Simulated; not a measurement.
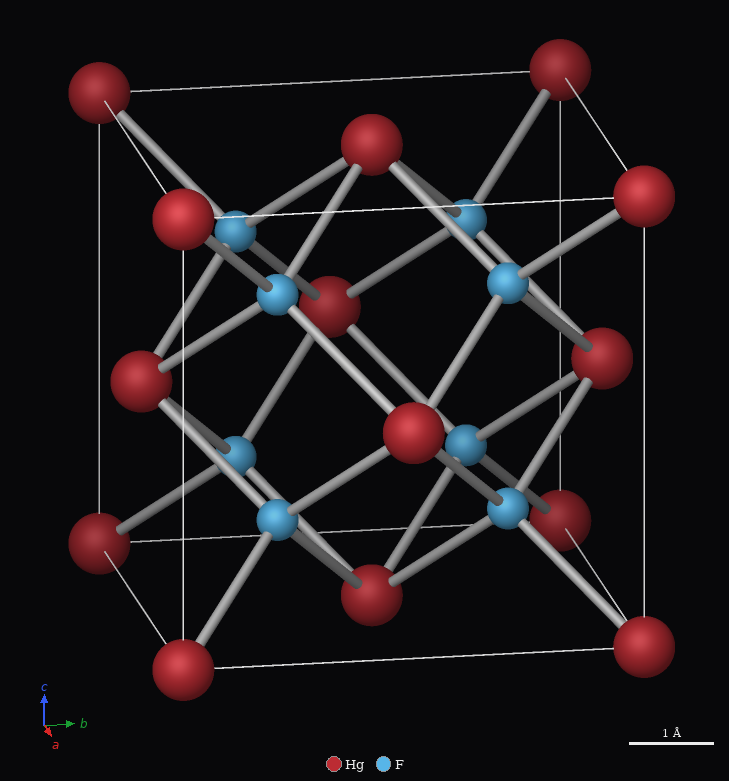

Crystal structure, ball-and-stick style, seen slightly off an axis. The conventional unit cell is outlined; an atom on or near a face, edge or corner is repeated at each equivalent position.

> Which compound is drawn?

HgF₂. The cell holds 4 Hg, 8 F, counting shared atoms by their share.

> What is the Hermann-Mauguin symbol of the space group?

Fm-3m (No. 225), with Hg on 4a and F on 8c.

> Which prototype does it follow?

Fluorite (CaF₂ type).

The model was built from a structure listed in the Materials Project. It was relaxed with DFT, PBE-D3(BJ), plane waves, PAW.

Cost: the PBE-D3(BJ) relaxation behind this (3 atoms in its input) took 4.2 s of wall time on 2 threads of AMD EPYC 7R13 (Zen 3), with a peak memory of 0.46 GiB. The host was shared, and the program was a development build.
